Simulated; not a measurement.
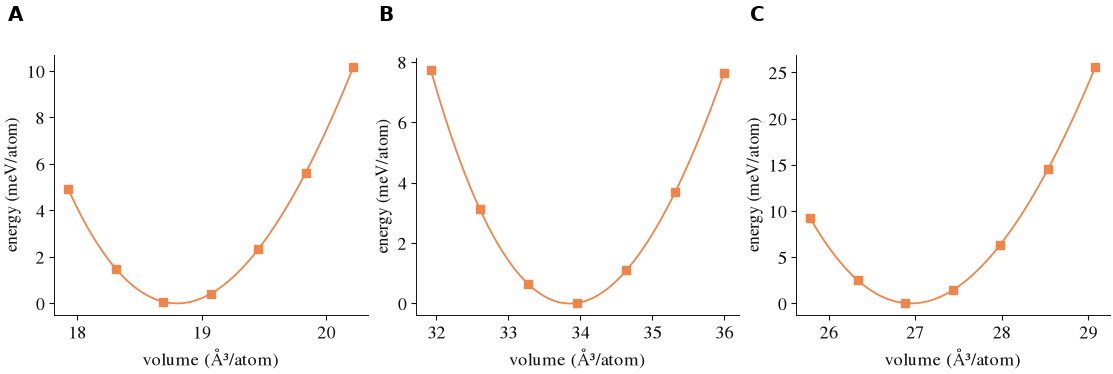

Each panel shows the energy against volume for one of these solids: K₂S, Fm-3m (No. 225); KF, Fm-3m (No. 225); PbS, P-6m2 (No. 187).

Calculation: plane-wave DFT, no spin polarisation; energies at scaled volumes of the given cell, shape and fractions fixed, counted from the fit's minimum, third-order Birch-Murnaghan fit. Level: r2SCAN.

Match the panels to the solids.

Answer. A is KF (energy from 0.07 meV/atom to 10.17 meV/atom, V0 18.8 Å³/atom, B0 35.3 GPa); B is K₂S (energy from 0.02 meV/atom to 7.73 meV/atom, V0 33.86 Å³/atom, B0 20.2 GPa); C is PbS (energy from 0.02 meV/atom to 25.58 meV/atom, V0 26.95 Å³/atom, B0 54.8 GPa).

For PbS, limits of the calculation: spin-orbit coupling left out, heavy elements; the atomic fractions, and in a volume scan the shape, are frozen while scaling, which makes layered, chain and framework solids too stiff.

Cost: 3 timed runs behind this (r2SCAN equation of state; inputs of 2 to 3 atoms) took 15 s to 2 min of wall time each, on 2 threads of various Arm Neoverse and Intel Xeon processors. The hosts were shared, so the times are rough. The program was a development build.
